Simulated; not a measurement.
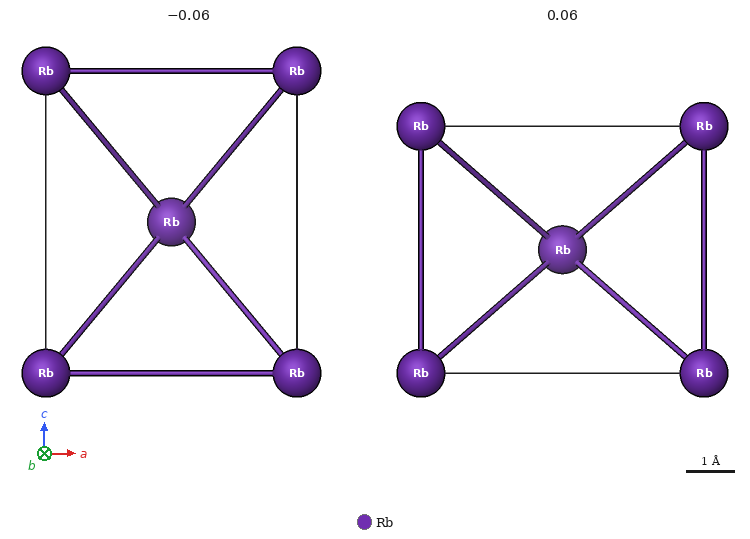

A crystal of Rb (set up in Im-3m), under biaxial strain in the a–b plane (c relaxed, atoms fixed by symmetry), with energies (extrapolated to zero smearing) counted from the relaxed crystal, which is the row at zero. The picture shows the first and the last member. Style: ball-and-stick. Shown: the cell of the calculation, along the b axis.

Computed with an electronic-structure code: DFT PBEsol, scalar-relativistic, plane waves, PAW. (plane-wave cutoff 420 eV; k-point mesh 10 × 10 × 10; occupations gaussian; smearing width 0.1 eV; no spin polarisation; force threshold 0.008 eV/Å)

```
strain  energy (meV/atom)  a (Å)  c (Å)
 −0.06              −0.91  5.238  6.306
 −0.04              −0.99  5.349  6.041
 −0.02              −0.36  5.460  5.814
   0.0               0.00  5.572  5.572
  0.02              −0.21  5.683  5.365
  0.04                  ?      ?      ?
  0.06               3.09  5.906  5.151
```

**Fill in the missing row.**

A parabola through three neighbouring rows (0.0, 0.02, 0.06) gives, with Lagrange weights, (−0.3333)(0.00) + (1.0000)(−0.21) + (0.3333)(3.09) = 0.82 meV/atom. The calculation gives 0.69 meV/atom (a = 5.795 Å, c = 5.244 Å). The estimate is 0.13 meV/atom too high. Some rows lie up to 0.99 meV/atom below the unstrained cell, which smearing and mesh noise or a second, shallow minimum can cause. From the first member to the last: Rb–Rb 6.306 → 5.151 Å, Rb–Rb 5.238 → 5.906 Å, Rb–Rb 4.864 → 4.906 Å.

The whole series:

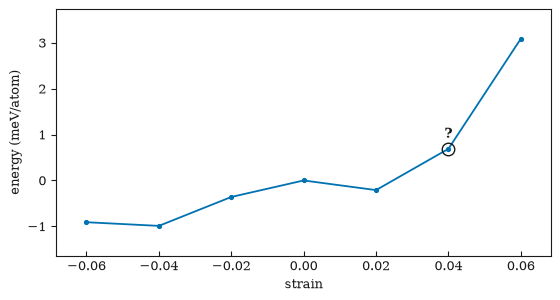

Whether another phase lies lower wasn't checked.

Wall time of the runs with 2 atoms in the input, where recorded: PBEsol single point, 5.3 s on one thread of Arm Neoverse V2; PBEsol cell relaxation (6 runs), 2 to 2.8 min each on one thread of Arm Neoverse N1. Launch command: `dft run input.yaml --threads 1 --pin off --max-ram 2560MiB --backend cpu --events-out ev --progress --plain --runs-dir out`. The times give a sense of scale, and aren't a controlled comparison. The hosts were shared, and the program was a development build.
